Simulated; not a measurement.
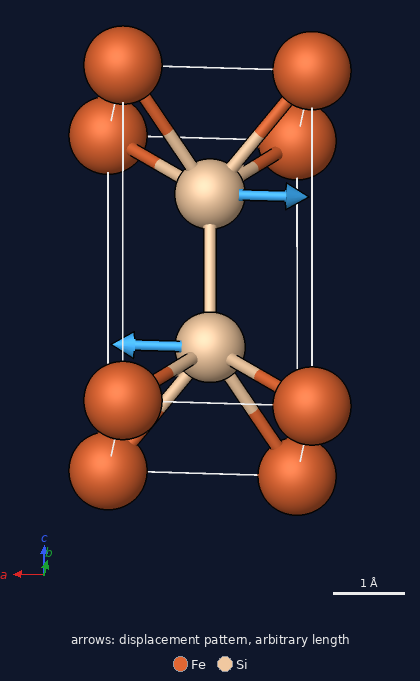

The lowest optical mode of crystalline FeSi₂, space group P4/mmm (No. 123), at the zone centre. The blue arrows give the relative displacements of the atoms. The picture is a ball-and-stick view of the cell of the calculation, seen from a free direction.

The calculation used an electronic-structure code, DFT PBEsol, scalar-relativistic, plane waves, PAW. Settings: plane-wave cutoff 420 eV; k-point mesh 16 × 16 × 8; occupations fermi dirac; smearing width 0.15 eV; no spin polarisation.

The frequencies depend somewhat on the k-mesh and the smearing.

Q: Is this crystal at a minimum with respect to the drawn distortion?

A: Yes: this softest mode has a real frequency, and so have all others here. That speaks for this wave vector alone: the rest of the zone isn't judged here. This is the E_g mode (doubly degenerate; one member of the set is drawn) at 229 cm⁻¹, the lowest optical level, Raman-active by symmetry. The Fe atoms stay at rest; atoms of one kind move against one another, with no net shift of their sublattice.

Limits of the set-up: an element that often carries a moment was run without spin polarisation.

A run of the PBEsol phonon calculation behind this needed 2.3 min (wall time) on one thread of Arm Neoverse V1, with a peak memory of 1 GiB. Launch command: `dft run input.yaml --threads 1 --pin off --max-ram 3072MiB --backend cpu --events-out ev --progress --plain --runs-dir out`. The host was shared with other jobs. The program was a development build.
